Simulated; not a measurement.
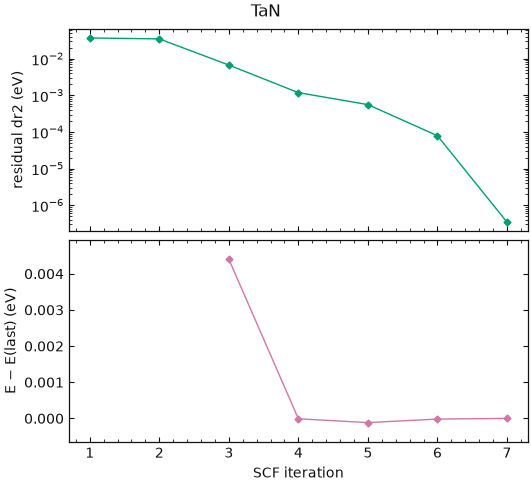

The plot shows the SCF iterations of a calculation: density residual dr2, Harris–Foulkes energy less its last value. The starting density is a sum of atomic densities corrected by a trained network. The first two energies lie far off the scale and aren't drawn.

The run: TaN (P-6m2, 8 atoms in the cell), by the program, DFT r2SCAN, scalar-relativistic, plane waves, PAW; cutoff 500 eV, 14×14×12 k-mesh, Gaussian smearing of 0.15 eV.

How did this run end?

It was still iterating, at step 7, when the time limit ended it. The residual goes from 0.04 at the first step to 3 × 10⁻⁷ at the last. From the first spectrum the program read the system as a metal and chose the Kerker preconditioner.

The r2SCAN single point behind this was stopped at its time limit after 1.8 min of wall time on 2 threads of Intel Xeon Platinum 8259CL (Skylake/Cascade Lake). Shared host; development build.
